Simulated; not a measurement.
**NaTi₈Al₂₄ (slab): density, localisation and related maps**

Input

```
crystal:
  lattice:
    - [7.8665414432, 0.0, 0.0]
    - [0.0, 8.0154941126, 0.0]
    - [0.0, 0.0, 25.0747359983]
  atoms:
    - { symbol: Al, position: [0.25, 0.0, 0.3389866198] }
    - { symbol: Al, position: [0.25, 0.5, 0.3389866198] }
    - { symbol: Al, position: [0.75, 0.0, 0.3389866198] }
    - { symbol: Al, position: [0.75, 0.5, 0.3389866198] }
    - { symbol: Al, position: [0.5, 0.25, 0.3389866198] }
    - { symbol: Al, position: [0.5, 0.75, 0.3389866198] }
    - { symbol: Al, position: [0.0, 0.25, 0.3389866198] }
    - { symbol: Al, position: [0.0, 0.75, 0.3389866198] }
    - { symbol: Ti, position: [0.5, 0.0, 0.4145827908] }
    - { symbol: Ti, position: [0.5, 0.5, 0.4145827908] }
    - { symbol: Ti, position: [0.0, 0.0, 0.4145827908] }
    - { symbol: Ti, position: [0.0, 0.5, 0.4145827908] }
    - { symbol: Al, position: [0.75, 0.25, 0.4227658129] }
    - { symbol: Al, position: [0.75, 0.75, 0.4227658129] }
    - { symbol: Al, position: [0.25, 0.25, 0.4227658129] }
    - { symbol: Al, position: [0.25, 0.75, 0.4227658129] }
    - { symbol: Al, position: [0.5, 0.25, 0.4988611906] }
    - { symbol: Al, position: [0.5, 0.75, 0.4988611906] }
    - { symbol: Al, position: [0.0, 0.25, 0.4988611906] }
    - { symbol: Al, position: [0.0, 0.75, 0.4988611906] }
    - { symbol: Ti, position: [0.75, 0.0, 0.5056031756] }
    - { symbol: Ti, position: [0.75, 0.5, 0.5056031756] }
    - { symbol: Ti, position: [0.25, 0.0, 0.5056031756] }
    - { symbol: Ti, position: [0.25, 0.5, 0.5056031756] }
    - { symbol: Al, position: [0.5, 0.0, 0.5832138075] }
    - { symbol: Al, position: [0.5, 0.5, 0.5832138075] }
    - { symbol: Al, position: [0.0, 0.0, 0.5832138075] }
    - { symbol: Al, position: [0.0, 0.5, 0.5832138075] }
    - { symbol: Al, position: [0.75, 0.25, 0.5833063176] }
    - { symbol: Al, position: [0.75, 0.75, 0.5833063176] }
    - { symbol: Al, position: [0.25, 0.25, 0.5833063176] }
    - { symbol: Al, position: [0.25, 0.75, 0.5833063176] }
    - { symbol: Na, position: [0.0001867014, 0.2502032663, 0.6815544853] }
basis:
  ecutwfc: 420
kpoints:
  mp_grid: { grid: [4, 4, 1] }
hamiltonian:
  xc: pbe
scf:
  occupations: { method: gaussian, width: 0.1 }
output:
  forces: true
  eigenvalues: true
  write_density: true
  write_potential: true
  elf: true
  volumetric_format: npy
relax:
  adjacent_minimum: "off"
  f_tol: 0.02
  max_steps: 70
  constraints: [{ sites: [0, 1, 2, 3, 4, 5, 6, 7, 8, 9, 10, 11, 12, 13, 14, 15] }]
efield:
  axis: 3
  dipole_correction: true
  ramp_width: 0.04
```

Command:

```sh
dft run input.yaml --threads 4 --pin off --max-ram 10240MiB --backend cpu --events-out ev --progress --plain --runs-dir out
```

The fields are those of the run's last geometry, not of the input's.

Relaxed with some atoms or directions held in place (force components of up to 0.3 eV/Å remain); computed without spin polarisation.

These are results of DFT PBE, scalar-relativistic, plane waves, PAW, not measurements.

In a PAW calculation such maps are meaningful between the atoms, not at the nuclei.

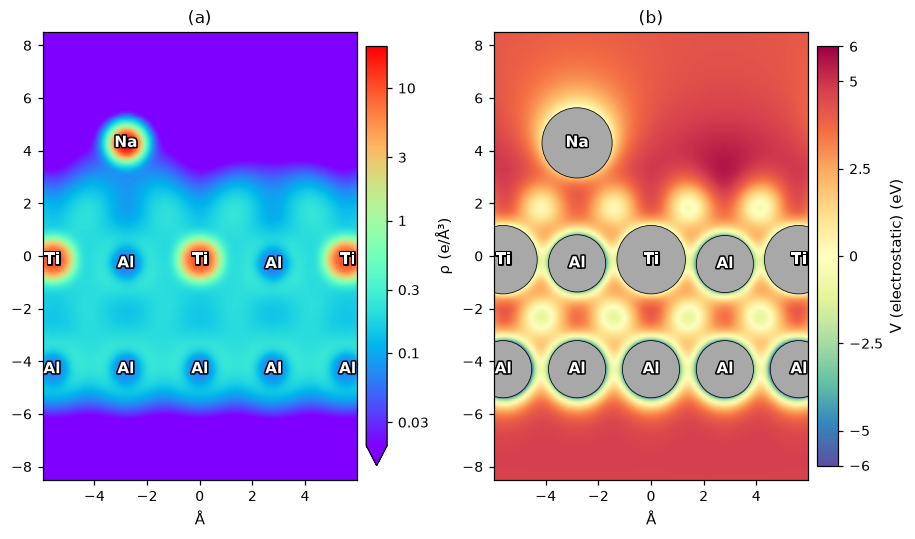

Figure 1. (a) valence charge density (pseudo); (b) electrostatic potential energy of an electron on the (110) plane of the calculation cell, a cut from vacuum to vacuum. Grey discs cover the atomic cores in the potential map.

Interpret the plot.

- The plane passes through Al, Ti and Na nuclei.
- Al–Al (2.81 Å): ρ is about 0.23 e/Å³ halfway.
- Ti–Al (2.82 Å): ρ at the midpoint is about 0.2 e/Å³.
- The density dies away to nearly zero in the vacuum.

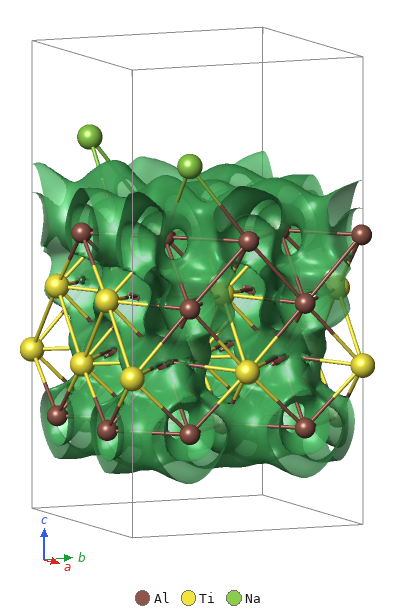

Figure 2. Isosurface of the electron localisation function at 0.6 (green), seen slightly off an axis. Only the valence region is drawn (cores and ρ < 0.01 e/Å³ removed). Sticks mark near contacts.

Where are the electrons localised?

The surface consists of sheets that run through the cell in two directions, counted in one cell of 33 atoms. Counts are for one cell; the picture repeats the cell along the surface. Profiles from the grid: Al–Al (2.73 Å): the ELF peaks at about 0.70 between the atoms. Ti–Al (2.73 Å): the ELF is about 0.40 at the midpoint.

Metal or insulator at this level of theory?

It is metallic or semimetallic at this level of theory: no gap opens.

Run time: the PBE relaxation behind this (33 atoms in its input) needed 83 s of wall time on 4 threads of AMD EPYC 9R45 (Zen 5), with a peak memory of 4.4 GiB. The host was shared, and the program was a development build.
